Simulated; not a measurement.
Single-point calculation of Ti

System: Ti (Cm, 8 atoms in the cell).
Method: DFT PBEsol, scalar-relativistic, plane waves, PAW, no spin polarisation.

The structure derives from an entry of the Crystallography Open Database. It belongs to a series of runs on one base structure; here: atom 1 (Ti) moved by (-0.450, -0.225) A along y and z. Figures and captions count atoms from 1; the log counts them from 0 in places.

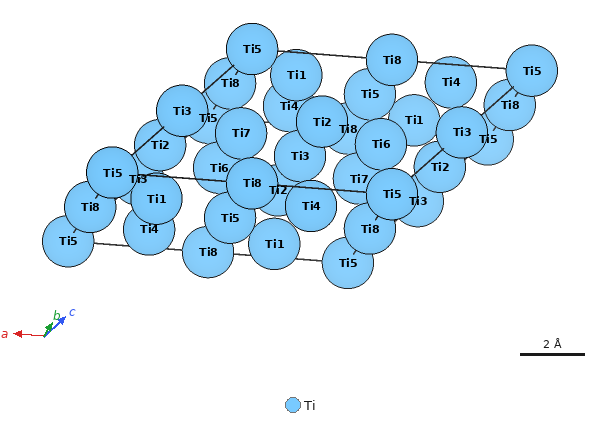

**Figure 1.** The structure as given in the input (spheres-only view of the cell 2 times as large as that of the calculation, set on its symmetry axes, seen at an oblique angle; atoms are numbered from 1 in the order of the input). An atom can appear more than once, as a periodic image.

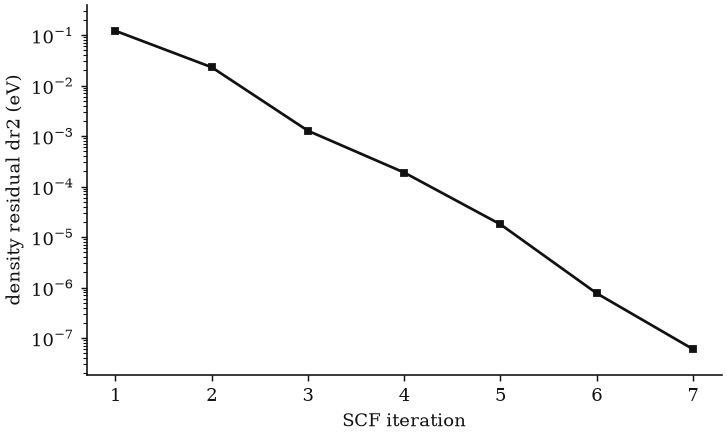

**Figure 2.** Convergence of the self-consistent field: density residual dr2 against the SCF iteration. The residual falls at every step.

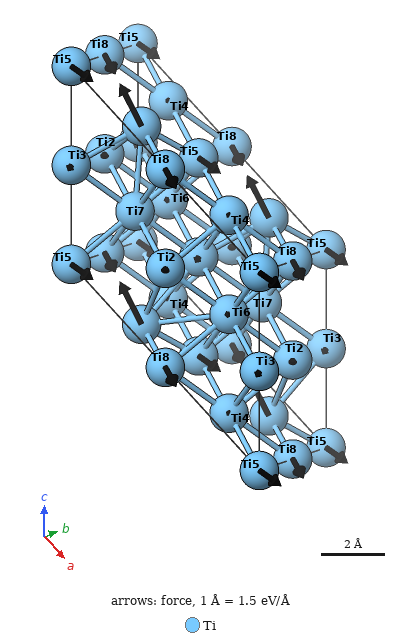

**Figure 3.** Forces on the atoms as black arrows (ball-and-stick view of the cell 2 times as large as that of the calculation, set on its symmetry axes, seen slightly off an axis; atoms are numbered from 1 in the order of the input); the smallest are left out. The largest act on Ti1 (2.35 eV/Å); Ti5, Ti8 (1.45 eV/Å). The geometry is not a stationary point of this energy.

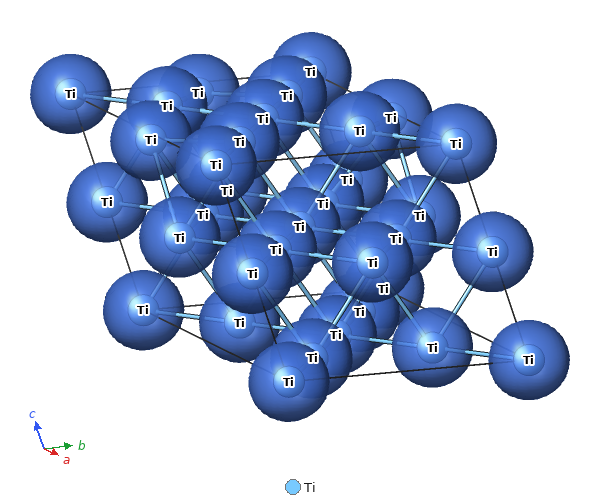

**Figure 4.** Isosurface of the valence pseudo-density at 0.4 e/Å³ (blue), seen slightly off an axis. Sticks mark near contacts. The outline is the cell set on symmetry axes. At this value the density breaks into separate islands; it holds about 75 % of the electrons treated as valence (semicore included). It is pinched off along the Ti–Ti (2.41 Å), Ti–Ti (2.69 Å) and Ti–Ti (2.77 Å) contacts. On the grid the lowest density along these lines, outside the cores, is 0.31 e/Å³ (Ti–Ti, 2.41 Å), 0.22 e/Å³ (Ti–Ti, 2.69 Å) and 0.26 e/Å³ (Ti–Ti, 2.77 Å). The plotted fields are those of the smooth pseudo-waves, so they aren't physical inside the PAW spheres.

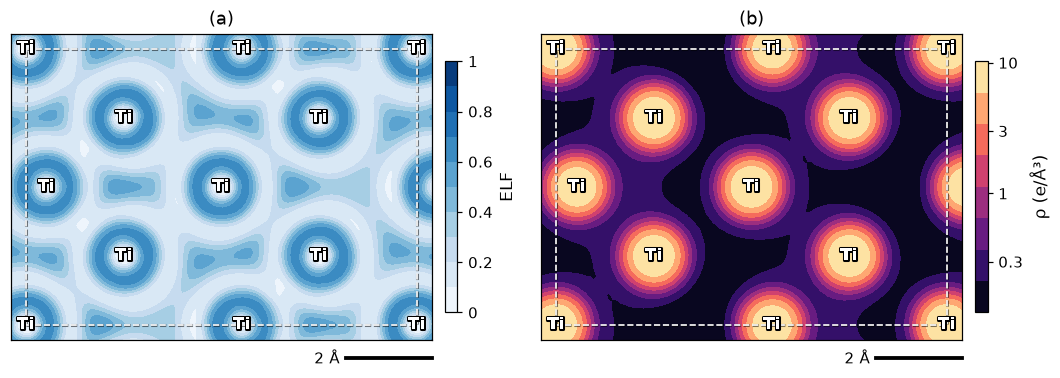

**Figure 5.** (a) electron localisation function; (b) valence electron density on the (001) plane of the conventional cell. Atoms in the plane: Ti. Ti–Ti (2.41 Å): ρ is about 0.31 e/Å³ halfway; the ELF is about 0.10 at the midpoint (no shared electron pair). Ti–Ti (2.78 Å): the density is about 0.22 e/Å³ at the midpoint; the ELF is about 0.20 at the midpoint (no localised pair between them). Away from the nuclei the density in this plane falls to 0.12 e/Å³ at its lowest. The ELF has a maximum of about 0.55 in the space between the atoms. The strong features right at Ti lie inside the PAW spheres (semicore, d or f shells) and say nothing about bonding.

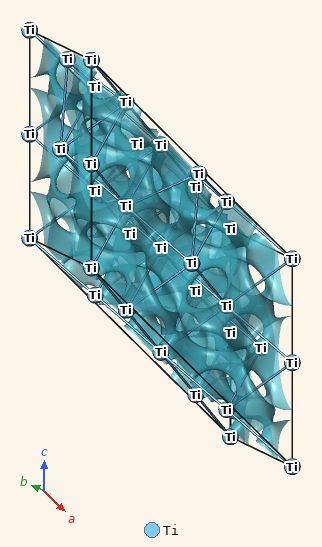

**Figure 6.** Isosurface of the electron localisation function at 0.4 (cyan), seen slightly off an axis. Core shells and regions of very low density are left out. Sticks mark near contacts. The outline is the cell set on symmetry axes. Values along some short contacts: Ti–Ti (2.41 Å): the ELF is about 0.10 at the midpoint (no localised pair between them). Ti–Ti (2.69 Å): the ELF is about 0.15 at the midpoint; no shared electron pair.

The input and output of the run follow.

The input:
```yaml
crystal:
  lattice:
    - [3.2102321259, 3.2102321259, -3.2102321259]
    - [3.2102321259, -3.2102321259, 3.2102321259]
    - [-3.2102321259, -3.2102321259, -3.2102321259]
  atoms:
    - { symbol: Ti, position: [0.0350441948, 0.0700883896, 0.6051325844] }
    - { symbol: Ti, position: [0.5, 0.0, 0.5] }
    - { symbol: Ti, position: [0.0, 0.5, 0.5] }
    - { symbol: Ti, position: [0.5, 0.5, 0.5] }
    - { symbol: Ti, position: [0.0, 0.0, 0.0] }
    - { symbol: Ti, position: [0.5, 0.0, 0.0] }
    - { symbol: Ti, position: [0.0, 0.5, 0.0] }
    - { symbol: Ti, position: [0.5, 0.5, 0.0] }
basis:
  ecutwfc: 420
kpoints:
  mp_grid: { grid: [14, 14, 14] }
hamiltonian:
  xc: pbesol
scf:
  occupations: { method: gaussian, width: 0.15 }
output:
  forces: true
  stress: true
  eigenvalues: true
  write_density: true
  write_potential: true
  elf: true
  volumetric_format: npy
```

Command:
```bash
dft run input.yaml --threads 2 --pin off --max-ram 5120MiB --backend cpu --events-out ev --progress --plain --runs-dir out
```

Log:
```
Engine: dft, x86_64-unknown-linux-gnu
Pseudopotentials: kind: paw
Pseudopotential: Ti, paw, valence charge 12, recommended cutoff 420 eV (normal), Ti.paw
Functional definition: PBEsol
  exchange = pbesol_x
  correlation = pbesol_c
Crystal: 8 atoms, lattice volume = 132.333 Å³
Basis set: ecut = 420 eV, 2587 PW (Γ), exchange–correlation on 80×80×80 points (8 copies of the dense FFT grid, shifted against one another)
Bands: 58, of which v1, the nominal top of the filled ones, is band 48 counted from 1 (47 counted from 0)
Symmetry: 2 space group operations
Space group: Cm (ITA 8), of the structure as read, at distance tolerance 5.1e-5 Å
k-points: 744 of 2744 (time reversal used)
Non-local potential: Ti, projectors of the file, l = 0: 3, l = 1: 2, l = 2: 3, l = 3: 1
PAW form: soft (Blöchl's): semilocal exchange-correlation on the pseudo side does not see the compensation charge
PAW frozen core: Ti, regenerated for the run's functional, and the local potential with it (the file was generated under x = pbe(κ = 0.804, μ = 0.2195149727645171), c = pbe(β = 0.06672455060314922))
PAW one-centre angular grid: Ti, 590 points (default); XC on 64 Gauss nodes
Initial density: superposition of atomic densities (neutral atoms: chi_scale 0, normalization atom), corrected by the library's trained network
Initial wavefunctions: pseudopotential atomic-orbital guess
Functional: x = pbesol(κ = 0.804, μ = 0.12345679012345678), c = pbesol(β = 0.046)
SCF iter   1: F=—  HF=-19789.981480 eV  |F-HF|=—  |Δ(HF+E_count)|=         —  Δρ=8.12e-3  dr2=1.21e-1  ethr=1.77e-3  ⟨swp⟩=5.5  Hψ=170966  notcnv=0
preconditioner: auto → Kerker (q_TF=auto, 2.586 Å⁻¹)  [metal: Δε(μ)=0.000 eV  Ē_g=2.373 eV  σ=0.150 eV  W_gap=0.00  n_scr=42 (ndim 8)  ℏωp=18.3 eV  f_vac=0.000  D(μ)=15.61/eV (n_scr^D=224)]
SCF iter   2: F=—  HF=-19789.967943 eV  |F-HF|=—  |Δ(HF+E_count)|=   1.35e-2  Δρ=3.79e-3  dr2=2.30e-2  ethr=1.26e-4  ⟨swp⟩=1.1  Hψ=50077  notcnv=0  defer=3
SCF iter   3: F=—  HF=-19789.964515 eV  |F-HF|=—  |Δ(HF+E_count)|=   3.43e-3  Δρ=8.65e-4  dr2=1.27e-3  ethr=2.39e-5  ⟨swp⟩=2.0  Hψ=53741  notcnv=0  defer=3
SCF iter   4: F=—  HF=-19789.964364 eV  |F-HF|=—  |Δ(HF+E_count)|=   1.50e-4  Δρ=3.48e-4  dr2=1.89e-4  ethr=1.32e-6  ⟨swp⟩=2.0  Hψ=53500  notcnv=0  defer=3
SCF iter   5: F=—  HF=-19789.964331 eV  |F-HF|=—  |Δ(HF+E_count)|=   3.30e-5  Δρ=9.58e-5  dr2=1.78e-5  ethr=1.97e-7  ⟨swp⟩=2.0  Hψ=54904  notcnv=0  defer=3
SCF iter   6: F=—  HF=-19789.964329 eV  |F-HF|=—  |Δ(HF+E_count)|=   2.00e-6  Δρ=2.31e-5  dr2=7.67e-7  ethr=1.85e-8  ⟨swp⟩=2.0  Hψ=52863  notcnv=0  defer=4
SCF iter   7: F=-19789.964329 eV  HF=-19789.964329 eV  |F-HF|=3.37e-8  |Δ(HF+E_count)|=   7.22e-8  Δρ=6.39e-6  dr2=6.02e-8  ethr=1.04e-10  ⟨swp⟩=12.4  Hψ=265985  notcnv=0
SCF 1 converged in 7 iterations: F = -19789.964329 eV  dr2 = 6.02e-8
  greatest PAW one-centre occupation: 0.999 electrons in one spin orbital (limit 2), on the Ti atom at site 2 (counted from 0), in its partial waves of l = 0
SCF converged after 7 iterations
Free energy (F): -19789.964329 eV
Harris-Foulkes:  -19789.964329 eV  (|F-HF|=3.37e-8)
Internal energy: -19789.787406 eV  (E = F + TS)
E sigma→0 (E₀):  -19789.875868 eV
Entropy (-TS):   -0.176923 eV (-22.115 meV/atom)
Fermi energy:    13.754133 eV
--- Per-component energies (eV) ---
  E_band       = -1177.503612
  E_kinetic    = 2192.646223
  E_local      = -6413.101585  (includes V_loc(G=0)·N_el)
  E_nonlocal   = 79.879150
  E_hartree    = 2654.826626
  E_xc         = -776.561417
  E_vxc        = -976.035107  (∫ρ·V_xc dr)
  E_paw        = -8183.874928  (= ΣΔE_a)
  E_vpaw       = -1370.555640  (= ΣTr[D̂ρ^β])
  E_aug_tail   = 0.000934  (compensation charges beyond the density's cutoff)
  E_ewald      = -9344.717484
  E_core_change = 1.115074  (= ΣΔE_core)
  E_smearing   = -0.176923  (= −TS)
  E_closure    = 0.000000  (closes the sum)
  Σ components = -19789.964329   (vs F -19789.964329, Δ=0.00e0)
--- Forces (eV/Å), atoms counted from 1 ---
  atom   1  Ti     0.00000000     2.05610386     1.13325709
  atom   2  Ti    -0.22300312    -0.27317428     0.09614721
  atom   3  Ti     0.22300312    -0.27317428     0.09614721
  atom   4  Ti     0.00000000     0.06349479     0.15580337
  atom   5  Ti    -0.82495123    -0.83061866    -0.85154956
  atom   6  Ti     0.00000000    -0.05069855     0.24727475
  atom   7  Ti     0.00000000     0.13865313    -0.02554196
  atom   8  Ti     0.82495123    -0.83061866    -0.85154956
  max |Σ_I F_I| component: 3.27e-5 eV/Å
--- Stress (GPa, compression-positive) ---
        2.460145       0.000000       0.000000
        0.000000       0.450240       1.139072
        0.000000       1.139072       1.313322
  P = ⅓ Tr σ = 1.4079 GPa (14.079 kbar)
--- Band table (eV; the first three rows and the last of 744) ---
  k-point 0: bands = ["-42.4254", "-42.3039", "-42.2690", "-42.2666", "-42.2339", "-42.2073", "-42.1629", "-41.9929", "-19.2389", "-19.1956", "-19.1343", "-19.1210", "-19.1142", "-19.1079", "-18.9068", "-18.8960", "-18.8264", "-18.6562", "-18.5705", "-18.5648", "-18.5455", "-18.5288", "-18.5002", "-18.3517", "-18.3327", "-18.3218", "-18.3092", "-18.3038", "-18.2827", "-18.2721", "-18.0977", "-18.0895", "7.7764", "11.1346", "11.1372", "11.1602", "11.2112", "11.2673", "11.3024", "11.4243", "11.6004", "13.1392", "13.1791", "13.2443", "13.3264", "13.4420", "13.4577", "14.4931", "14.6563", "14.7410", "14.9369", "15.0311", "15.1425", "15.1691", "15.2784", "15.3739", "16.2031", "16.4849"]
  k-point 1: bands = ["-42.4235", "-42.3040", "-42.2698", "-42.2668", "-42.2340", "-42.2073", "-42.1633", "-41.9934", "-19.2350", "-19.1906", "-19.1297", "-19.1150", "-19.1080", "-19.1008", "-18.9043", "-18.8908", "-18.8289", "-18.6579", "-18.5741", "-18.5647", "-18.5474", "-18.5299", "-18.5039", "-18.3567", "-18.3406", "-18.3253", "-18.3149", "-18.3071", "-18.2825", "-18.2711", "-18.0996", "-18.0934", "7.8223", "11.1275", "11.1630", "11.1857", "11.2425", "11.2922", "11.3267", "11.4490", "11.6242", "13.1587", "13.1858", "13.2621", "13.3408", "13.4479", "13.4709", "14.5149", "14.6032", "14.6934", "14.8359", "14.9496", "15.0545", "15.0558", "15.2208", "15.3224", "16.1661", "16.4626"]
  k-point 2: bands = ["-42.4178", "-42.3040", "-42.2746", "-42.2649", "-42.2343", "-42.2073", "-42.1646", "-41.9947", "-19.2238", "-19.1760", "-19.1177", "-19.0987", "-19.0901", "-19.0773", "-18.8971", "-18.8772", "-18.8342", "-18.6628", "-18.5854", "-18.5666", "-18.5534", "-18.5306", "-18.5153", "-18.3754", "-18.3576", "-18.3353", "-18.3316", "-18.3160", "-18.2824", "-18.2685", "-18.1047", "-18.1043", "7.9585", "11.0939", "11.2391", "11.2598", "11.3313", "11.3692", "11.3979", "11.5230", "11.6947", "13.2018", "13.2041", "13.3085", "13.3978", "13.4623", "13.5116", "14.4178", "14.5310", "14.5713", "14.5747", "14.7539", "14.8058", "14.8524", "15.0998", "15.1991", "16.0689", "16.4092"]
  k-point 743: bands = ["-42.3210", "-42.3061", "-42.2816", "-42.2747", "-42.2651", "-42.2058", "-42.2055", "-42.0065", "-19.0562", "-19.0039", "-18.8312", "-18.7709", "-18.7605", "-18.7499", "-18.7426", "-18.7280", "-18.7227", "-18.6945", "-18.6867", "-18.6695", "-18.6555", "-18.6224", "-18.6152", "-18.6011", "-18.5681", "-18.5632", "-18.5631", "-18.5616", "-18.5475", "-18.3440", "-18.1761", "-18.1645", "11.0997", "11.1281", "11.1525", "11.1623", "11.1904", "11.2318", "12.7636", "12.7996", "13.0699", "13.1247", "13.2183", "13.2953", "13.3310", "13.4623", "13.6795", "13.7483", "13.7541", "14.1000", "14.5303", "14.8539", "14.8838", "15.0791", "15.0850", "15.0974", "15.1101", "15.1179"]
```

Results in brief:

- outcome: converged
- space group (tolerance 0.01 Å): Cm (8)
- electrons treated: 96
- free energy: −19789.9643 eV
- Fermi energy: 13.754 eV
- gap on the k-point mesh: none (metallic)
- pressure: 1.41 GPa
- largest force (length of the vector): 2.348 eV/Å
- hardware: 2 threads of Oxide Virtual Turin-like (Zen 5), 32 GiB of memory available, shared host
- wall time: 3 min (CPU time 5.9 min)
- peak memory: 3.5 GiB
